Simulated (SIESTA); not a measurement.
# Energy of Be along an even scaling of the cell

System: Be (P6₃/mmc, 2 atoms in the cell).
Method: Kohn-Sham DFT of a periodic cell, PBEsol, PseudoDojo 0.4 standard, converted to PSML, no spin polarisation (SIESTA 5.4.2).

The 7 runs differ only in the geometry, by an even scaling of the cell at fixed fractional positions. The structure derives from an entry of the Crystallography Open Database.

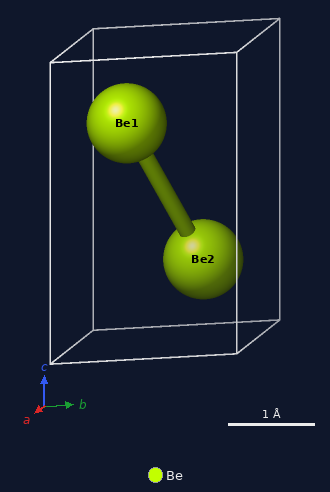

Figure 1. The structure of run 4 (ball-and-stick view of the cell of the calculation, seen slightly off an axis; atoms are numbered from 1 in the order of the input). An atom can appear more than once, as a periodic image.

### Input of run 4
```
SystemName                      Beryllium
SystemLabel                     Be
NumberOfSpecies                 1
NumberOfAtoms                   2
%block ChemicalSpeciesLabel
  1   4 Be
%endblock ChemicalSpeciesLabel

LatticeConstant                 1.0 Ang
%block LatticeVectors
     2.2853000000     0.0000000000     0.0000000000
    -1.1426500000     1.9791278553     0.0000000000
     0.0000000000     0.0000000000     3.5842000000
%endblock LatticeVectors
AtomicCoordinatesFormat         Fractional
%block AtomicCoordinatesAndAtomicSpecies
     0.6666666667     0.3333333333     0.7500000000  1  Be
     0.3333333333     0.6666666667     0.2500000000  1  Be
%endblock AtomicCoordinatesAndAtomicSpecies

%block kgrid.MonkhorstPack
   13   0   0  0.0
    0  13   0  0.0
    0   0   8  0.0
%endblock kgrid.MonkhorstPack
XC.Functional                   GGA
XC.Authors                      PBEsol
PAO.BasisSize                   DZP
PAO.EnergyShift                 0.003 Ry
Mesh.Cutoff                     800 Ry
OccupationFunction              FD
ElectronicTemperature           0.05 eV
MaxSCFIterations                120
SCF.MustConverge                false
SCF.Mixer.Method                Pulay
SCF.Mixer.Weight                0.25
SCF.Mixer.History               8
SCF.DM.Tolerance                5.0e-05
SCF.H.Tolerance                 1.0e-03 eV
WriteForces                     true
Charge.Mulliken                 end
Charge.Hirshfeld                end
Charge.Voronoi                  end
SaveRho                         true
SaveElectrostaticPotential      true
%block PAO.PolarizationScheme
  Be non-perturbative
%endblock PAO.PolarizationScheme
%block PAO.Basis
  Be 3
  n=1 0 2
    2.113 0.000
  n=2 0 2
    8.826 0.000
  n=2 1 1
    8.826
%endblock PAO.Basis
```

Command:
```bash
siesta Be.fdf > Be.out 2>&1
```

Run 2 has the same physical settings and fractional positions; its lattice vectors (Å) are:
```
   2.254414    0.000000    0.000000
  -1.127207    1.952380    0.000000
   0.000000    0.000000    3.535759
```

### Results, with one run withheld

| run | volume per atom (Å³) | free energy per atom, from the lowest run given (meV) | pressure (GPa) |
| --- | --- | --- | --- |
| 1 | 7.619 | 2.31 | 3.94 |
| 2 | 7.781 | ? | ? |
| 3 | 7.943 | 0.00 | −1.44 |
| 4 | 8.105 | 2.65 | −3.76 |
| 5 | 8.268 | 7.55 | −5.89 |
| 6 | 8.430 | 14.50 | −7.82 |
| 7 | 8.592 | 23.33 | −9.60 |

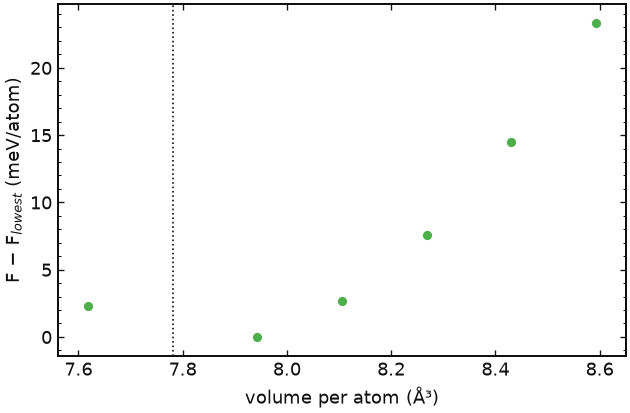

Figure 2. Free energy per atom of the runs given; the dotted line marks run 2.

Fit the runs given and predict run 2.

A cubic polynomial in V^(−2/3) (the Birch–Murnaghan form), fitted to the 6 runs given, misses them by at most 0.01 meV per atom. With x = V^(−2/3) − 0.24695 Å⁻², it reads F = 3.7423 − 1340.2 x + 1.0899e+05 x² − 1.5497e+05 x³ (meV per atom). At run 2 it gives −0.18 meV per atom, and the run itself gives −0.18. The slope of the fit gives a pressure −dF/dV of 1.10 GPa there, and the run prints 1.11 GPa. The fit has its minimum at 7.850 Å³ per atom, where V d²F/dV² gives 123 GPa. Cell shape and fractional positions are held, so this is the stiffness under even scaling; the relaxed bulk modulus wasn't computed.

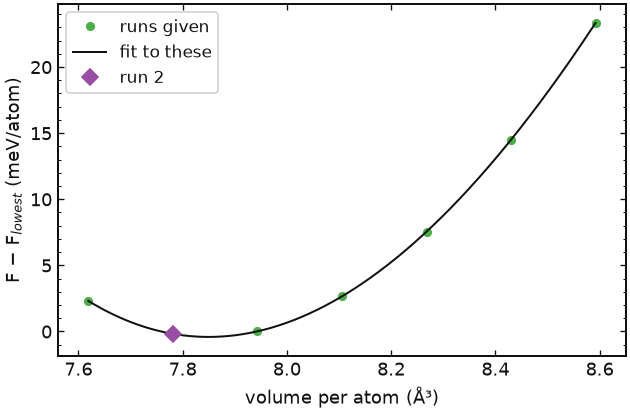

Figure 3. The fit and the withheld run.

### Some lines of the output (run 2)
```
[...]
outcell: Cell volume (Ang**3)        :     15.5625
stepf: Fermi-Dirac step function
siesta: Etot    =      -755.051459
siesta: FreeEng =      -755.052546
        iscf     Eharris(eV)        E_KS(eV)     FreeEng(eV)     dDmax    Ef(eV) dHmax(eV)
siesta: E_KS(eV) =             -755.0520
siesta: E_KS - E_eggbox =      -755.0520
siesta: Etot    =      -755.052047
siesta: FreeEng =      -755.053214
siesta:         Fermi =     -16.970342
siesta: Cell volume =         15.562542 Ang**3
    Orbital volume contribution        =           2.501132 eV
```

Notes: Points of doubt noted for this run: mulliken charges mean little with such far-reaching orbitals. With a small basis of atomic orbitals these values can differ much from converged plane-wave results.

Run times: 7 timed runs behind this (PBEsol single point; inputs of 2 atoms) needed 36 to 46 s of wall time each (median 42 s), on one thread of Intel Xeon Platinum 8375C (Ice Lake). The hosts were shared with other jobs, which can slow a run.
